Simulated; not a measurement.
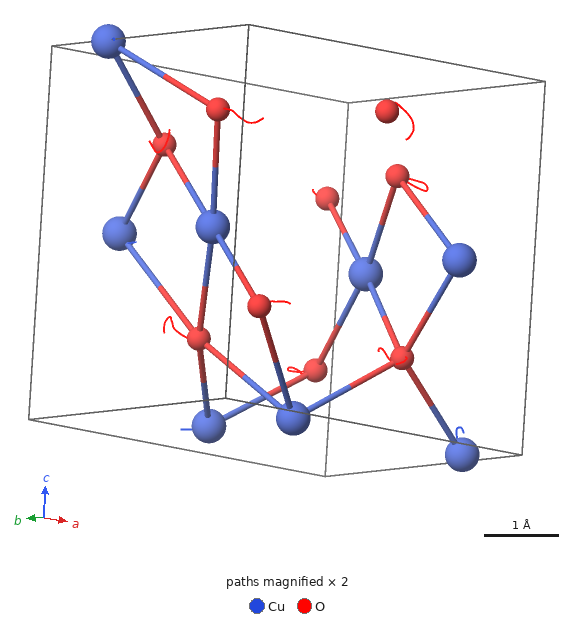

Molecular dynamics of CuO with an interstitial O (17 atoms in the cell), 60 fs long. Lines trace each atom's path, in the colour of its element; spheres stand at the starting positions. The excursions are magnified 2 times. Seen from a free direction in the simulation cell.

All numbers below come from DFT PBEsol, scalar-relativistic, plane waves, PAW. Settings: plane-wave cutoff 420 eV; k-point mesh 2 × 2 × 2; Fermi-Dirac smearing 0.02 eV; spin collinear; low-accuracy preset; Langevin thermostat (NVT); set temperature 840 K; time step 1 fs; friction 0.005 per fs.

Question: How do the atoms move?

Answer: Root-mean-square distances from the starting positions over the second half, with the common drift of all atoms taken out: O 0.20 Å, Cu 0.15 Å. The run lasts only 60 fs, too short to tell vibration from diffusion.

Limits of the set-up: the k-point mesh may be coarse for a cell with partly filled bands; the program's low-accuracy preset was used; the periodic images lie only 5.1 Å apart, so the values are limited by the cell's size.

PAW datasets: the set soft_1.

Cost: the PBEsol dynamics run behind this (17 atoms in its input) took 20 min of wall time on 2 threads of Arm Neoverse V2, with a peak memory of 0.62 GiB. The command was `dft run input.yaml --threads 2 --pin off --max-ram 5120MiB --backend cpu --events-out ev --progress --plain --runs-dir out`. The host was shared, and the program was a development build.
